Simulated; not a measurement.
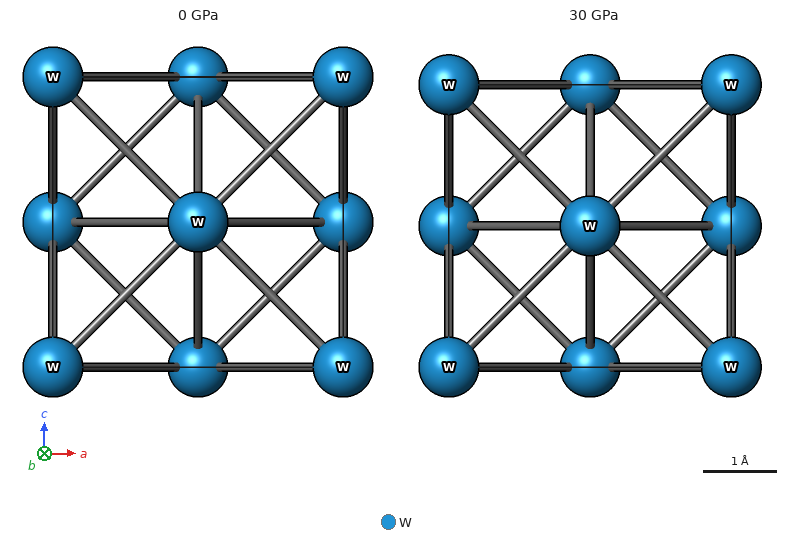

A crystal of W (set up in Fm-3m), relaxed (cell and atoms) at several target pressures. The picture shows the first and the last member. The picture is a ball-and-stick view of the conventional cell (4 times the calculation's cell), seen along the b axis. Lengths and directions refer to the drawn axes.

Computed with an electronic-structure code: LDA, built-in PAW. Settings: plane-wave cutoff 420 eV; k-point mesh 11 × 11 × 11; occupations fermi-dirac; smearing width 0.05 eV; no spin polarisation; cell and atoms relaxed; force threshold 0.01 eV/Å.

```json
{"pressure (GPa)": "0", "volume (Å³/atom)": "15.719", "a (Å)": "3.976"}
{"pressure (GPa)": "2", "volume (Å³/atom)": "15.622", "a (Å)": "3.968"}
{"pressure (GPa)": "5", "volume (Å³/atom)": "?", "a (Å)": "?"}
{"pressure (GPa)": "10", "volume (Å³/atom)": "15.259", "a (Å)": "3.937"}
{"pressure (GPa)": "20", "volume (Å³/atom)": "14.853", "a (Å)": "3.902"}
{"pressure (GPa)": "30", "volume (Å³/atom)": "14.493", "a (Å)": "3.870"}
```

Question: Fill in the missing row.

Answer: Murnaghan's form V = V₀(1 + B′P/B₀)^(−1/B′), with V₀ = 15.719 Å³ from the row at zero pressure, fits the other rows with B₀ = 319 GPa and B′ = 3.52 (largest miss 0.001 Å³). At 5 GPa it gives 15.719 × (1 + 3.52 × 5/319)^(−1/3.52) = 15.481 Å³ per atom. The calculation gives 15.482 Å³/atom (a = 3.956 Å). The estimate is 0.001 Å³/atom too low. From the first member to the last: W–W 2.812 → 2.737 Å.

The whole series:

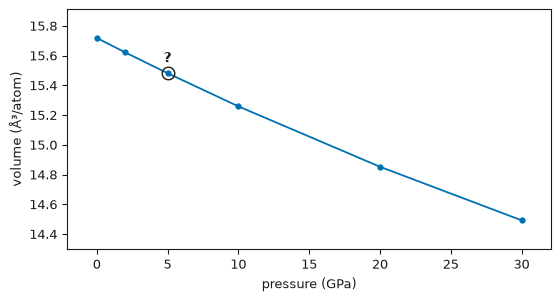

Whether another phase lies lower wasn't checked.

Cost: 6 timed runs behind this (LDA cell relaxation) needed 1.9 to 2.3 s of wall time each (median 2.2 s), on 2 threads of Arm Neoverse V2. Launch command: `dft run input.yaml --threads 2 --pin off --max-ram 5632MiB --backend cpu --events-out ev --progress --plain --runs-dir out`. The hosts were shared with other jobs. The program was a development build.
